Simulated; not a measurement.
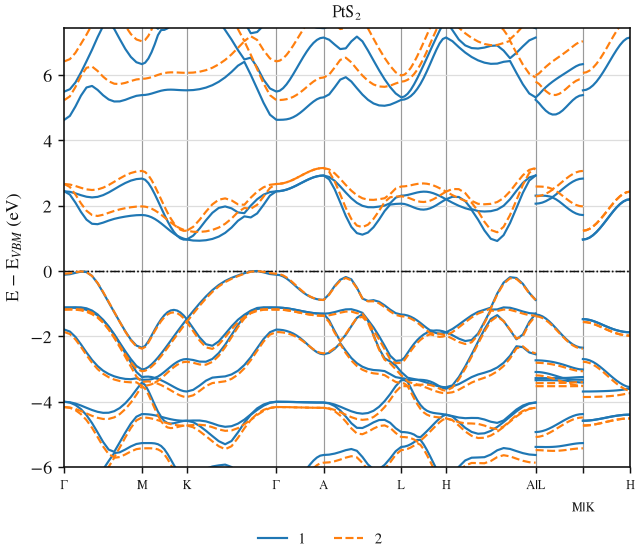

Band structures of CdI2-type PtS2, space group P-3m1 (No. 164), 3 atoms in the cell (a = 3.543 Å, c = 5.039 Å (hexagonal axes)), by two methods on the same cell. Each is counted from its own valence-band top.

### Which curve is which? The methods: r2SCAN, LDA.

1 is LDA; 2 is r2SCAN. LDA gives a gap of 0.92 eV along the path and r2SCAN gives a gap of 1.19 eV along the path.

Settings. LDA: built-in PAW, no spin polarisation, no spin-orbit coupling, 9×9×5 k mesh, 420 eV cutoff, Fermi-Dirac smearing of 0.05 eV. r2SCAN: built-in PAW, no spin polarisation, no spin-orbit coupling, 9×9×5 k mesh, 500 eV cutoff, Fermi-Dirac smearing of 0.05 eV.

Points of the k mesh that the path doesn't sample narrow the gap to 0.88 eV (LDA). The cell is at 4 GPa in LDA and 9 GPa in r2SCAN. Spin-orbit coupling is left out, which matters for Pt. The PAW data sets were made with another functional. LDA, GGA and most meta-GGA functionals understate gaps.

Wall time of the runs with 3 atoms in the input: LDA band structure, 6.2 s on one thread of Intel Xeon at 2.3 GHz; r2SCAN band structure, 9.6 s on 2 threads of Intel Xeon at 2.7 GHz. The times give a sense of scale, and aren't a controlled comparison. The hosts were shared, so the times are rough. The program was a development build.
